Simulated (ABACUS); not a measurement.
System: antifluorite-type K2S, space group Fm-3m, 3 atoms in the primitive cell. The cell is scaled uniformly. Level of theory: PBEsol, PseudoDojo NC SR 0.4.1 PBEsol standard, no spin polarisation, no spin-orbit coupling, 6×6×6 k mesh, 1007 eV cutoff; code ABACUS.

At 33.96 Å³/atom the lowest conduction levels at the points plotted lie 2.27 eV (Γ), 3.42 eV (X) and 4.62 eV (L) above the valence top at X.

Question: How does each level move from 31.92 Å³/atom to 36.00 Å³/atom?

Answer: Γ falls by 0.28 eV, X falls by 0.03 eV and L falls by 0.22 eV. Straight lines against ln V have slopes of −2.4 eV at Γ, −0.2 eV at X and −1.8 eV at L. The lowest is the one at Γ, over the whole range, so among these points the gap stays indirect.

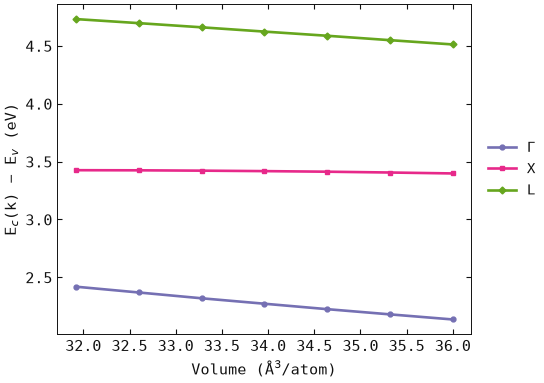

Lowest conduction level at each named k point, counted from the valence-band top at X.

```csv
volume,Γ (eV),X (eV),L (eV),pressure (GPa)
31.92 Å³/atom,2.42,3.43,4.73,0.6
32.60 Å³/atom,2.37,3.42,4.70,0.2
33.28 Å³/atom,2.32,3.42,4.66,−0.2
33.96 Å³/atom,2.27,3.42,4.62,−0.6
34.64 Å³/atom,2.23,3.41,4.59,−0.9
35.32 Å³/atom,2.18,3.41,4.55,−1.2
36.00 Å³/atom,2.14,3.40,4.51,−1.5
```

LDA, GGA and most meta-GGA functionals understate gaps. The cell is a database's computed one.

Wall time of the runs with 3 atoms in the input: PBEsol single point, 11 s on 4 MPI ranks of Intel Xeon 6975P-C (Granite Rapids); PBEsol equation of state (6 runs), 10 to 17 s each on 4 MPI ranks of Intel Xeon Platinum 8488C (Sapphire Rapids). Launch command: `OMP_NUM_THREADS=1 mpirun -np 4 abacus > log`. This isn't a like-for-like benchmark. The hosts were shared with other jobs, which can slow a run.
